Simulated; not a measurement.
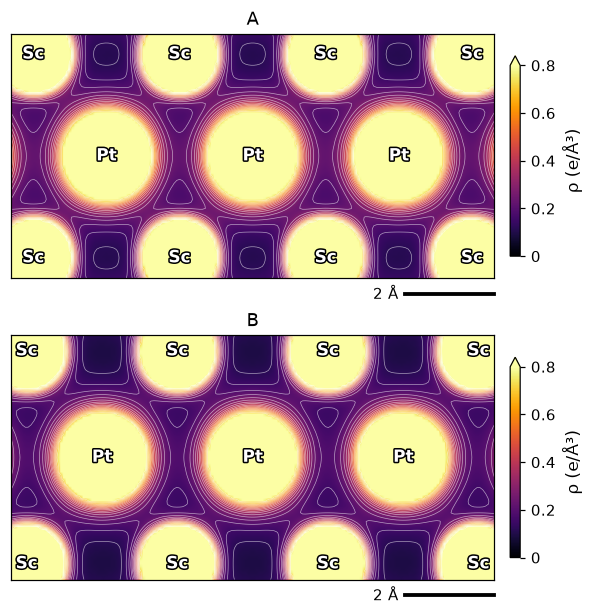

ScPt. The valence charge density (pseudo) of two cells that differ in size and shape, on the (101) plane of each (indices in the axes of the calculation cell), at one length scale and on one colour scale: B has 19.1 Å³ an atom and A 17.0.

Computed without spin polarisation.

These are results of DFT PBEsol, scalar-relativistic, plane waves, PAW, not measurements.

The larger cell:

```
Sc Pt
1.0
     3.36810    0.00000    0.00000
     0.00000    3.36810    0.00000
     0.00000    0.00000    3.36810
Sc Pt
1 1
Direct
  0.50000 0.50000 0.50000
  0.00000 0.00000 0.00000
```

The smaller cell: a = 3.270 Å, b = 3.270 Å, c = 3.172 Å, α = 90.00°, β = 90.00°, γ = 90.00°.

Q: What does the compression do to the bonding and the properties?

A: From the larger cell to the smaller, the shortest Sc–Pt contact goes from 2.92 to 2.80 Å, and the density at its midpoint from 0.24 to 0.28 e/Å³; the pressure goes from −12 to 3.3 GPa.

Of two timed runs behind this (PBEsol single point; inputs of 2 atoms), the shorter needed 4.6 s of wall time and the longer 10 s, on one thread of Arm Neoverse V2. The hosts were shared, and the program was a development build.
